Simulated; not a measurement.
## Electronic structure of TaN in real space

Input

```
crystal:
  lattice:
    - [5.199629825, 0.0, 0.0]
    - [-2.5998149125, 4.5030115188, 0.0]
    - [0.0, 0.0, 2.910359274]
  atoms:
    - { symbol: Ta, position: [0.3333333333, 0.6666666667, 0.5] }
    - { symbol: Ta, position: [0.6666666667, 0.3333333333, 0.5] }
    - { symbol: Ta, position: [0.0, 0.0, 0.0] }
    - { symbol: "N", position: [0.3924063645, 0.0, 0.0] }
    - { symbol: "N", position: [0.6075936355, 0.6075936355, 0.0] }
    - { symbol: "N", position: [0.0, 0.3924063645, 0.0] }
basis:
  ecutwfc: 500
kpoints:
  mp_grid: { grid: [12, 12, 16] }
hamiltonian:
  xc: r2scan
scf:
  occupations: { method: gaussian, width: 0.15 }
output:
  forces: true
  stress: true
  eigenvalues: true
  write_density: true
  write_potential: true
  elf: true
  volumetric_format: npy
```

Command:

```sh
dft run input.yaml --threads 2 --pin off --max-ram 5120MiB --backend cpu --events-out ev --progress --plain --runs-dir out
```

Below, planes, directions and counts refer to the conventional cell (a = 5.20 Å, b = 5.20 Å, c = 2.91 Å, α = 90.00°, β = 90.00°, γ = 120.00°).

Space group P-62m.

These are results of DFT r2SCAN, scalar-relativistic, plane waves, PAW, not measurements.

In a PAW calculation such maps are meaningful between the atoms, not at the nuclei.

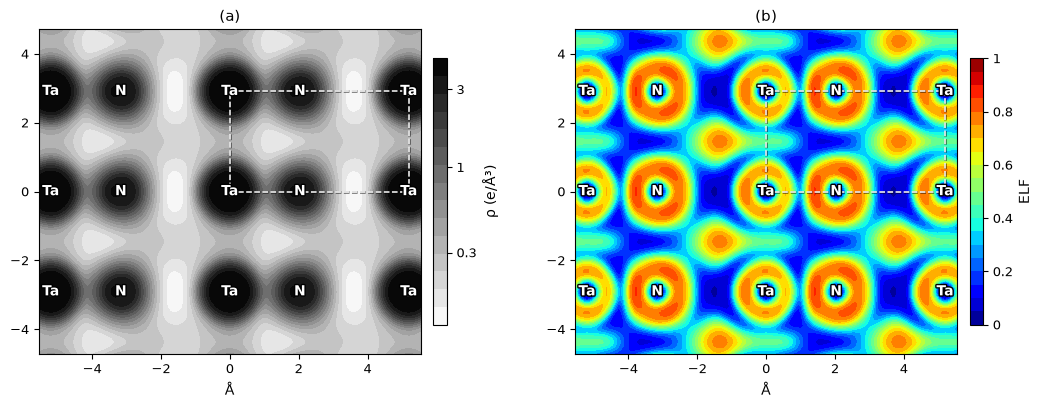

Figure 1. (a) valence charge density (pseudo); (b) ELF on the (010) plane of the conventional cell.

Q: What does the map show?

A:
- Atoms in the plane: Ta and N.
- Ta–N (2.04 Å): ρ is about 0.87 e/Å³ halfway; the ELF peaks at about 0.85 in the valence shell of N, 0.6 Å from its nucleus, and is about 0.30 at the midpoint.
- Ta–Ta (2.91 Å): ρ at the midpoint is about 0.34 e/Å³; the ELF is about 0.45 at the midpoint.
- Between the atoms the lowest density in this plane is 0.11 e/Å³.
- The ELF has a maximum of about 0.75 in the space between the atoms, 2.0 Å from four Ta atoms, on no atom or two-centre bond.
- The features right at Ta lie inside the PAW spheres, where the map follows smoothed inner orbitals and isn't to be read closely.

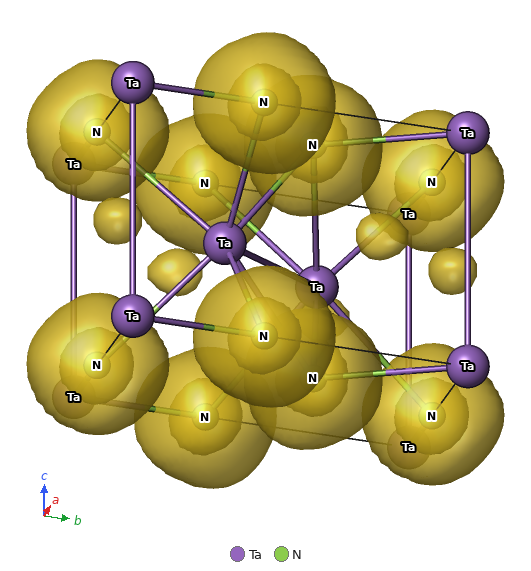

Figure 2. Isosurface of the electron localisation function at 0.7 (yellow), seen at an oblique angle. Only the valence region is drawn (cores and ρ < 0.01 e/Å³ removed). Sticks mark near contacts.

Q: Identify the bonds, lone pairs and shells in this picture.

A: The ELF exceeds this value in three regions wrapped around N (the valence shell of each) and three pockets between the atoms, centred on no nucleus (multi-centre or interstitial), counted in one cell of 6 atoms. Regions shared between cells count once.

Q: Does the calculation give a band gap?

A: It has no gap at the Fermi level in this calculation; for some compounds with open d or f shells that is a failure of the functional, or of the magnetic order tried, and not a property.
